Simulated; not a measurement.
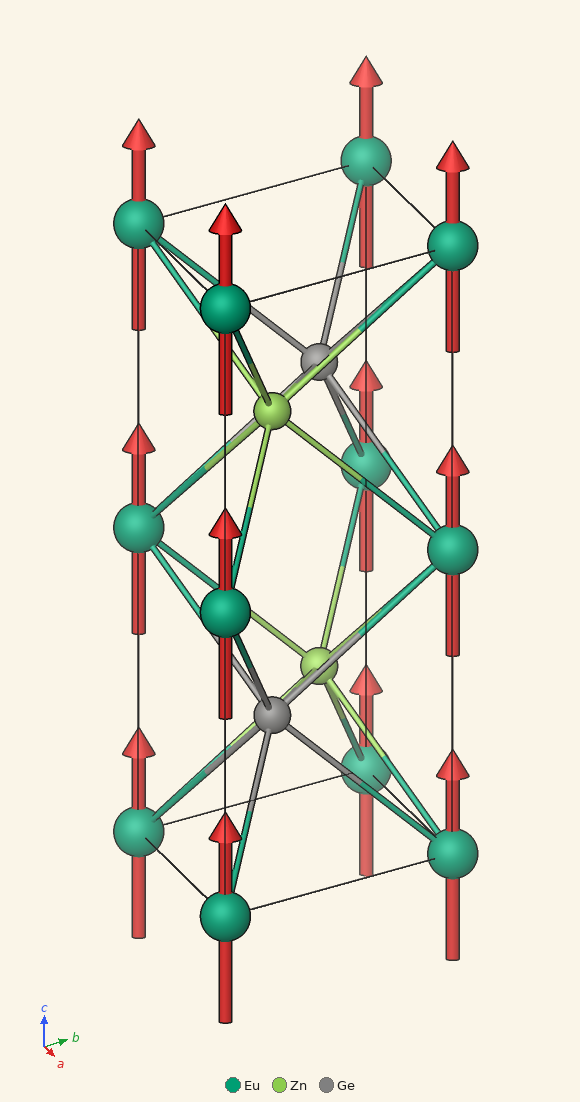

An orthographic ball-and-stick view of the structure, slightly off an axis. The parallelepiped is the simulation cell. Arrows are the site magnetic moments above 0.25 μB; longer means larger, in their computed directions (spin part only); red points roughly along the largest moment (counted as +), blue roughly against it and purple across it.

This is the state reached for EuZnGe. The calculation used an electronic-structure code, DFT PBE, spin-orbit coupling, plane waves, PAW, with E_cut = 420 eV, an 8×8×4 mesh of k-points, Gaussian smearing of 0.05 eV, spinor wavefunctions.

Describe the spin arrangement.

Answer. Ferromagnetic (within this cell). Site moments: 2 Eu +6.3 μB. The net spin moment of the whole cell is 13.9 μB, including what lies between the atoms and on sites without an arrow.

The initial geometry was a structure listed in the Materials Project. Earlier steps of the study, as a rule a relaxation of our own, may have changed the cell and positions, so they can lie some per cent off the listed ones. It was the input of a calculation with the program.

Time and hardware: the run behind this (6 atoms in its input, 3 SCF iterations) needed 12 min (wall time) on 4 threads of Arm Neoverse N1, with a peak memory of 3 GiB. Launch command: `dft run input.yaml --threads 4 --pin off --max-ram 7168MiB --backend cpu --events-out ev --progress --plain --runs-dir out`. The host was shared, and the program was a development build.
